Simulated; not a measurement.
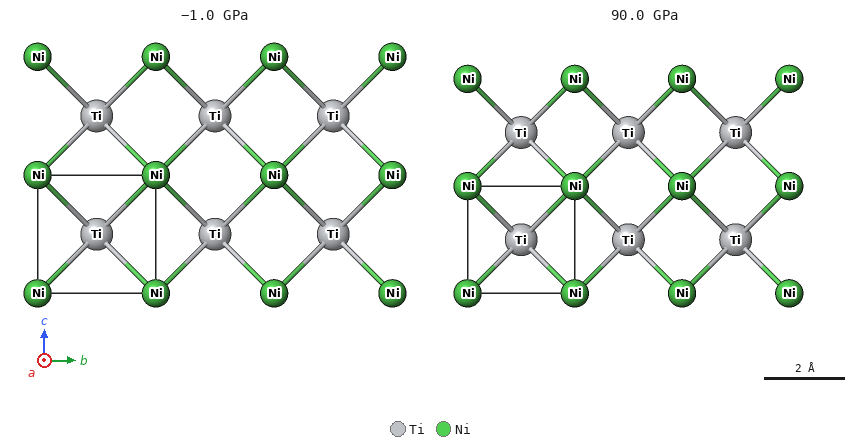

A crystal of TiNi (set up in Pm-3m), relaxed (cell and atoms) at several target pressures. The picture shows the first and the last member. Style: ball-and-stick. Shown: the cell of the calculation, repeated 1 × 3 × 2 with one cell outlined, along the a axis.

Computed with an electronic-structure code: DFT r2SCAN, scalar-relativistic, plane waves, PAW. (plane-wave cutoff 500 eV; k-point mesh 14 × 14 × 14 at −1.0 to 25.0, 16 × 16 × 16 at 50.0 and 90.0 GPa; occupations gaussian; smearing width 0.1 eV; no spin polarisation; cell and atoms relaxed; force threshold 0.008 eV/Å)

```
pressure (GPa)  volume (Å³/atom)  a (Å)
          −1.0            13.423  2.994
           0.0            13.349  2.989
           1.0            13.271  2.983
           4.0            13.053  2.967
          12.0            12.558  2.929
          25.0                 ?      ?
          50.0            10.997  2.802
          90.0            10.003  2.715
```

Q: One row is withheld. What does the calculation give there?

A: Murnaghan's form V = V₀(1 + B′P/B₀)^(−1/B′), with V₀ = 13.349 Å³ from the row at zero pressure, fits the other rows with B₀ = 176 GPa and B′ = 3.65 (largest miss 0.012 Å³). At 25.0 GPa it gives 13.349 × (1 + 3.65 × 25.0/176)^(−1/3.65) = 11.906 Å³ per atom. The calculation gives 11.910 Å³/atom (a = 2.877 Å). The estimate is 0.004 Å³/atom too low. From the first member to the last: Ti–Ti 2.994 → 2.715 Å, Ni–Ti 2.593 → 2.351 Å.

The whole series:

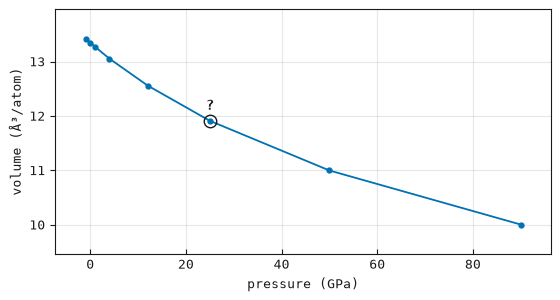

Whether another phase lies lower wasn't checked.

Cost: 8 of the runs behind this (inputs of 2 atoms) took 18 s to 2 min of wall time each (median 25 s), on one thread of Arm Neoverse V2. Among them: r2SCAN cell relaxation, 2 min. Launch command: `dft run input.yaml --threads 1 --pin off --max-ram 2560MiB --backend cpu --events-out ev --progress --plain --runs-dir out`. The hosts were shared, so the times are rough. The program was a development build.
